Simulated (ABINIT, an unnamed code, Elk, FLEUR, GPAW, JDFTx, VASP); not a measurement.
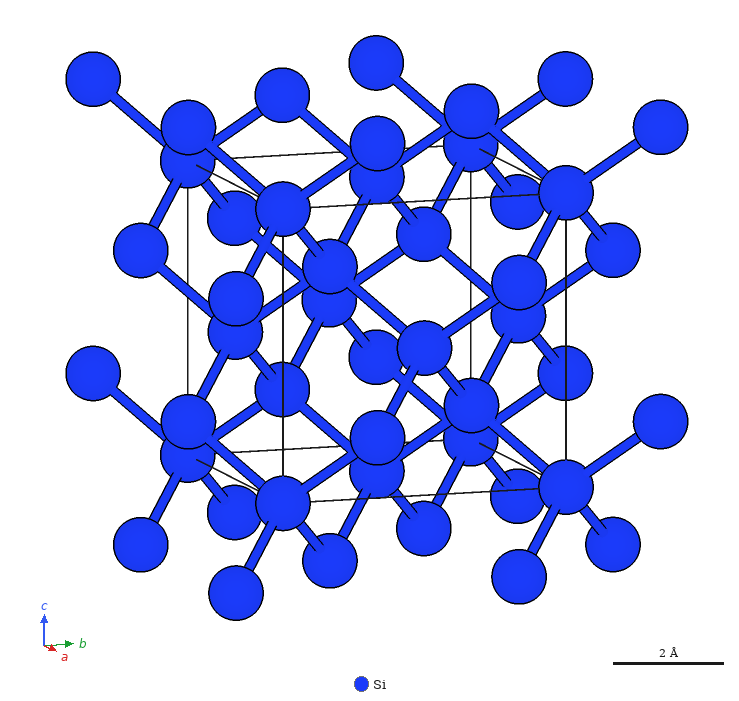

Si, diamond, space group Fd-3m (No. 227), a = 5.444 Å, b = 5.444 Å, c = 5.444 Å, α = 90.00°, β = 90.00°, γ = 90.00° (20.16 Å³/atom). The figure gives a ball-and-stick picture of the atoms, viewed slightly off an axis. The conventional unit cell is outlined; an atom on or near a face, edge or corner is repeated at each equivalent position. Neighbours across the faces are drawn wherever a bond reaches them. The cell is a structure listed in the Materials Project.

The cell was scaled uniformly, at fixed shape and fractional positions, in eight programs or potential sets. Alike in all runs: functional PBE; k mesh 8 × 8 × 8 on the run's cell of 2 atoms; occupations fermi-dirac, width 0.05 eV; no spin polarisation; no spin-orbit coupling.

Energies from GPAW (PAW data 1.2.1):

| volume (Å³/atom) | E − E(lowest point) (meV/atom) |
| --- | --- |
| 18.955 | 38.03 |
| 19.358 | 20.20 |
| 19.761 | 8.29 |
| 20.165 | 1.74 |
| 20.568 | 0.00 |
| 20.971 | 2.60 |
| 21.375 | 9.11 |

What equilibrium volume and bulk modulus do these points give?

Answer. V0 = 20.52 Å³/atom (a0 = 5.476 Å), B0 = 88.7 GPa and B0′ = 4.3. V0 lies 1.8 % above the volume of the cell as given.

The same fit in all programs:

```tsv
program	V0 (Å³/atom)	a0 (Å)	B0 (GPa)	B0′
GPAW (PAW data 1.2.1)	20.52	5.476	88.7	4.3
FLEUR (all-electron)	?	?	?	?
ABINIT (JTH PAW PBE v2.0)	20.44	5.468	89.1	4.3
VASP (PBE potentials, release 64 Si)	20.45	5.469	89.0	4.3
Elk (all-electron)	20.46	5.471	88.6	4.3
unnamed code (unnamed-code PAW soft_1)	20.46	5.470	89.0	4.3
unnamed-code LAPW (all-electron)	20.45	5.470	88.6	4.3
JDFTx (PseudoDojo 0.5 standard)	20.45	5.469	88.4	4.2
```

What does FLEUR (all-electron) give?

Answer. V0 = 20.46 Å³/atom, a0 = 5.470 Å, B0 = 88.7 GPa and B0′ = 4.3. The other rows span 20.44 to 20.52 Å³/atom and 88.4 to 89.1 GPa.

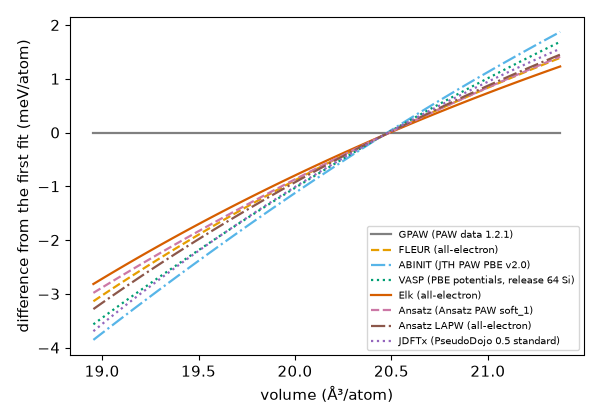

Each fitted curve, counted from its own minimum, less that of GPAW (PAW data 1.2.1). With one functional throughout, the spread comes from potentials, basis sets and numerical settings; B0′ is uncertain by a few tenths over so narrow a range.

Wall-clock times with 2 atoms in the input, where recorded: PBE equation of state in the unnamed code (2 runs), 5.6 to 23 s each on one thread. The times give a sense of scale. The hosts were shared, and the unnamed code was a development build.
